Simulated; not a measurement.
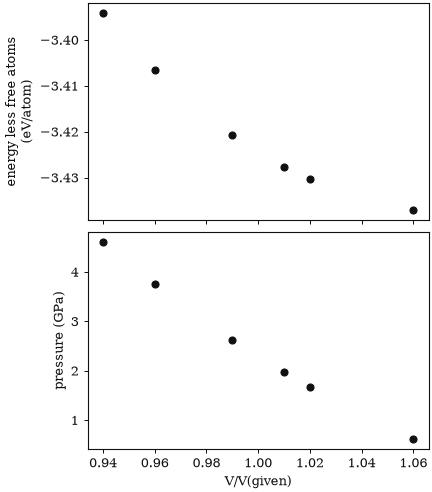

The plot gives the computed energy less free atoms and pressure against V/V(given) for KCl, space group Pm-3m (No. 221).

Cell as given: a = 3.634 Å, b = 3.634 Å, c = 3.634 Å, α = 90.00°, β = 90.00°, γ = 90.00°; 2 atoms.

Calculation: periodic Kohn-Sham DFT of a crystal at fixed atoms, scaled to the stated factor times the given cell; pressure positive in compression, energy less spherical unpolarised free atoms. Level: PBEsol.

```json
{"setting": "method", "value": "all-electron LAPW"}
{"setting": "relativity", "value": "scalar"}
{"setting": "k mesh", "value": "7×7×7"}
{"setting": "occupations", "value": "Fermi–Dirac"}
{"setting": "smearing width", "value": "0.01 eV"}
{"setting": "basis error target", "value": "1 (meV/atom)"}
{"setting": "nucleus", "value": "Gaussian"}
```

V(given) is 24.00 Å³/atom.

The points at V/V(given) 0.98 and 1.04 are left out of the plot. What values does the calculation give there?

| V/V(given) | energy less free atoms (eV/atom) | pressure (GPa) |
| --- | --- | --- |
| 0.98 | −3.4166 | 2.975 |
| 1.04 | −3.4345 | 1.112 |

Keep in mind: the volumes run don't bracket the minimum of the energy, so any equilibrium value is extrapolated.

Timing: 8 timed runs behind this (inputs of 2 atoms) took 3.7 to 4.1 s of wall time each (median 3.7 s), on one thread of Arm Neoverse V1. Launch command: `dft run input.yaml --threads 1 --pin off --max-ram 3072MiB --backend cpu --events-out ev --progress --plain --runs-dir out`. The hosts were shared, so the times are rough. The program was a development build.
